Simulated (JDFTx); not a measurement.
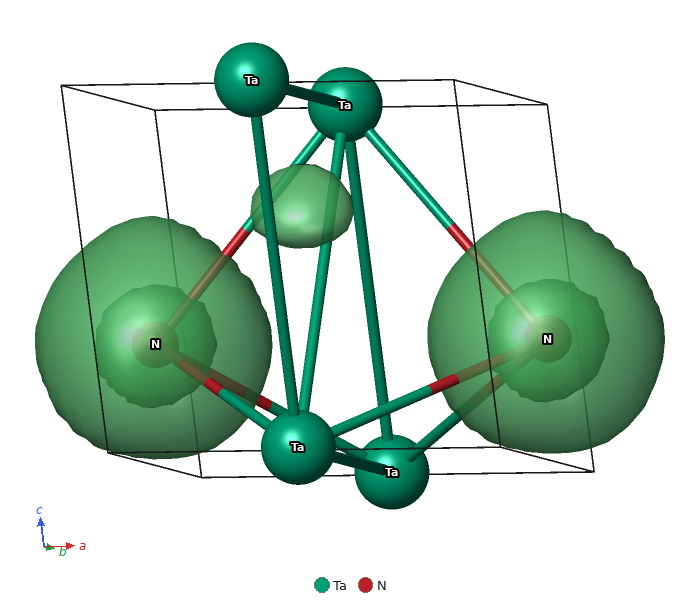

Figure. TaN. Isosurface of the ELF at 0.7 (green), seen at an oblique angle. Only the valence region is drawn (cores and ρ < 0.01 e/Å³ removed). Sticks mark near contacts.

Space group P1; changed on purpose from its base cell (atoms moved at random by about 0.05 A); not relaxed (largest force 1.3 eV/Å); computed pressure about 6 GPa in this cell.

Level of theory: JDFTx 1.7.0 (patched build), Kohn-Sham DFT of a periodic cell, PBE, PseudoDojo-SR-PBE-0.5-standard.

In a pseudopotential calculation such maps are meaningful between the atoms, not at the nuclei.

### Identify the bonds, lone pairs and shells in this picture.

At this value the surface marks out one region wrapped around N (its valence shell) and one pocket between the atoms, centred on no nucleus (multi-centre or interstitial), counted in one cell of 2 atoms. Any copies at cell faces, edges or corners count once.

Values along the shortest contacts:
Ta–N (2.13 Å): the ELF peaks at about 0.85 in the valence shell of N, 0.6 Å from its nucleus, and is about 0.20 at the midpoint: no shared electron pair shows on this line. Ta–Ta (2.88 Å): the ELF is about 0.25 at the midpoint: no localised pair shows between them.

Timing: the PBE single point behind this (2 atoms in its input) took 7.4 min on one thread of Arm Neoverse V1. The command was `jdftx -c 1 -i TaN.in -o TaN.out`. The host was shared with other jobs.
